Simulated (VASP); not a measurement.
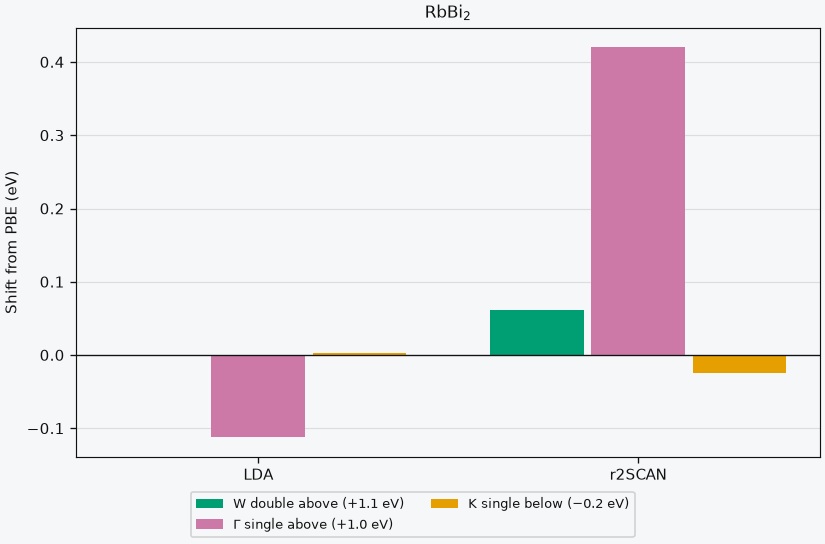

Levels near the Fermi level of RbBi₂, space group Fd-3m (No. 227), 6 atoms in the primitive cell (cubic a = 9.515 Å), a metal, by three methods on one cell, as shifts from PBE. Each level is counted from the Fermi level of its run and named by k point, degeneracy (spin aside) and side; the legend gives its PBE energy.

Which method departs most from PBE, and how?

r2SCAN: it moves W double above by +0.06 eV, Γ single above by +0.42 eV and K single below by −0.02 eV. At these levels the other method stays within 0.11 eV of PBE.

| method | W double above (eV) | Γ single above (eV) | K single below (eV) |
| --- | --- | --- | --- |
| LDA | 1.09 | 0.84 | −0.16 |
| PBE | 1.10 | 0.95 | −0.17 |
| r2SCAN | 1.16 | 1.37 | −0.19 |

Settings. LDA: VASP PAW LDA potentials, release 64 (Rb_sv, Bi_d), 8×8×8 k mesh, 520 eV cutoff, Methfessel-Paxton smearing of 0.1 eV (VASP). PBE: VASP PAW PBE potentials, release 64 (Rb_sv, Bi_d), 8×8×8 k mesh, 520 eV cutoff, Methfessel-Paxton smearing of 0.1 eV (VASP 6.6.1). r2SCAN: VASP PAW PBE potentials, release 64 (Rb_sv, Bi_d), 8×8×8 k mesh, 520 eV cutoff, Methfessel-Paxton smearing of 0.1 eV (VASP). No run carries moments or holds spin-orbit coupling.

Spin-orbit coupling is left out, which matters for Bi. The cell was derived from a database entry in an earlier step, so it needn't be the measured one. r2SCAN: the PAW data sets were made with another functional. The Fermi levels are those of this mesh and smearing.

Wall times with 6 atoms in the input: LDA band structure, 4.3 min; PBE band structure, 4.4 min; r2SCAN band structure, 15 min. They ran on 4 MPI ranks of Intel Xeon 6975P-C (Granite Rapids). Launch command: `mpirun -np 4 vasp_std > vasp.out`. The times give a sense of scale, and aren't a controlled comparison. The hosts were shared with other jobs, which can slow a run.
